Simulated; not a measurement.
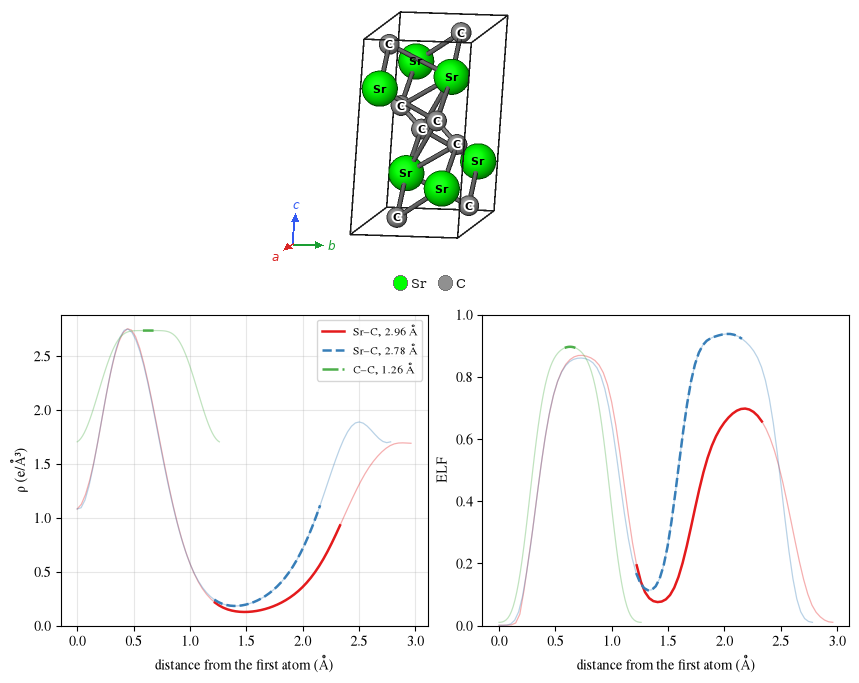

Figure. SrC₂. Valence charge density (pseudo) and ELF along straight lines between neighbouring atoms. Thin, pale parts lie inside the atomic spheres. The structure is drawn too.

Space group C2/c; changed on purpose from its base cell (volume × 1.06, shape and atoms relaxed); computed pressure about −2 GPa in this cell.

Level of theory: DFT PBEsol, scalar-relativistic, plane waves, PAW.

The density is the valence pseudo-density of a PAW calculation; it isn't the true density close to the nuclei.

```cif
data_structure
_symmetry_space_group_name_H-M 'P 1'
_symmetry_Int_Tables_number 1
_cell_length_a 7.1308
_cell_length_b 4.4130
_cell_length_c 8.0026
_cell_angle_alpha 90.000
_cell_angle_beta 109.586
_cell_angle_gamma 90.000
_cell_volume 237.25
loop_
_atom_site_label
_atom_site_type_symbol
_atom_site_fract_x
_atom_site_fract_y
_atom_site_fract_z
_atom_site_occupancy
Sr1 Sr 0.00000 0.17926 0.75000 1
Sr2 Sr 0.50000 0.67926 0.75000 1
Sr3 Sr 0.00000 0.82074 0.25000 1
Sr4 Sr 0.50000 0.32074 0.25000 1
C1 C 0.26690 0.15269 0.56093 1
C2 C 0.76690 0.65269 0.56093 1
C3 C 0.23310 0.65269 0.93907 1
C4 C 0.73310 0.15269 0.93907 1
C5 C 0.23310 0.34731 0.43907 1
C6 C 0.73310 0.84731 0.43907 1
C7 C 0.26690 0.84731 0.06093 1
C8 C 0.76690 0.34731 0.06093 1
```

Q: What can be read from the curves?

A: Sr–C (2.96 Å): the density is about 0.13 e/Å³ at the midpoint; the ELF peaks at about 0.70 in the valence shell of C, 0.8 Å from its nucleus, and drops to about 0.10 between the two atoms (no shared electron pair shows on this line).
Sr–C (2.78 Å): ρ is about 0.18 e/Å³ halfway; the ELF peaks at about 0.95 in the valence shell of C, 0.8 Å from its nucleus, and drops to about 0.10 between the two atoms; no localised pair shows between them.
C–C (1.26 Å): ρ is about 2.7 e/Å³ halfway; the ELF peaks at about 0.90 between the atoms.

A run of the PBEsol fixed-volume relaxation behind this (6 atoms in its input) needed 2.2 min of wall time on one thread of Arm Neoverse V1, with a peak memory of 0.47 GiB. Command: `dft run input.yaml --threads 1 --pin off --max-ram 2560MiB --backend cpu --events-out ev --progress --plain --runs-dir out`. The host was shared, so the time is rough. The program was a development build.
